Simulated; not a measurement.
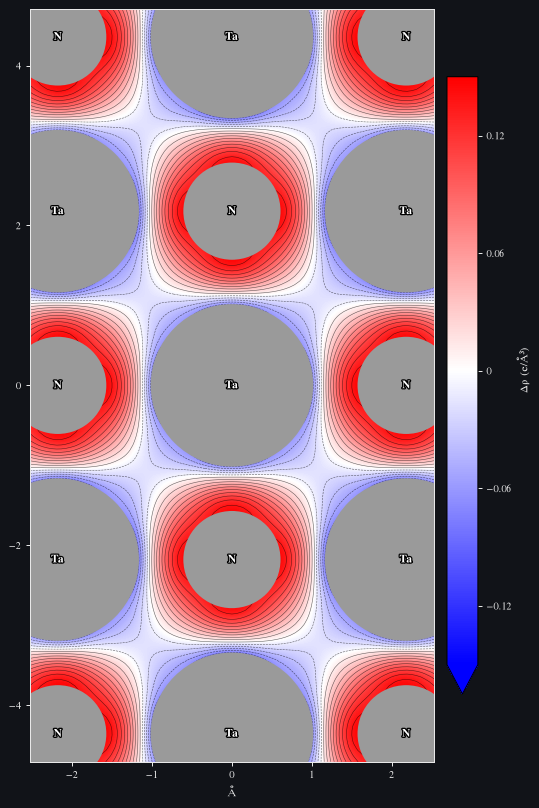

Figure 1: TaN. Density of the crystal less the sum of free-atom densities: a map on the (010) plane of the conventional cell, with grey discs over the atomic cores. Cores are masked to 1.0 Å (Ta) and 0.6 Å (N).

Space group Fm-3m; the calculation finds a residual pressure of about 15 GPa at this fixed cell. So large a residual pressure suggests that the database cell is idealised or belongs to other conditions.

These are results of DFT PBE, scalar-relativistic, plane waves, PAW, not measurements.

The plotted fields are those of the smooth pseudo-waves, so they aren't physical inside the PAW spheres.

Read the map: where is density gained and where lost?

Answer. N–Ta (2.18 Å): Δρ is −0.02 e/Å³ at the midpoint (close to a masked core, so read it with care).
- Ta–Ta (3.08 Å): Δρ is −0.017 e/Å³ at the midpoint.
- Over the whole cell, outside the masked cores, the largest gain lies at the edge of the masked core of N, and the largest loss lies at the edge of the masked core of Ta.
- In all about 0.24 e an atom is rearranged against the free atoms.
- Bader charges: Ta +1.87 and N −1.87 e.

Timing: the run behind this (2 atoms in its input) needed 25 s (wall time) on one thread of Arm Neoverse N1, with a peak memory of 0.3 GiB. Command: `dft run input.yaml --threads 1 --pin off --max-ram 3072MiB --backend cpu --events-out ev --progress --plain --runs-dir out`. The host was shared, so the time is rough. The program was a development build.
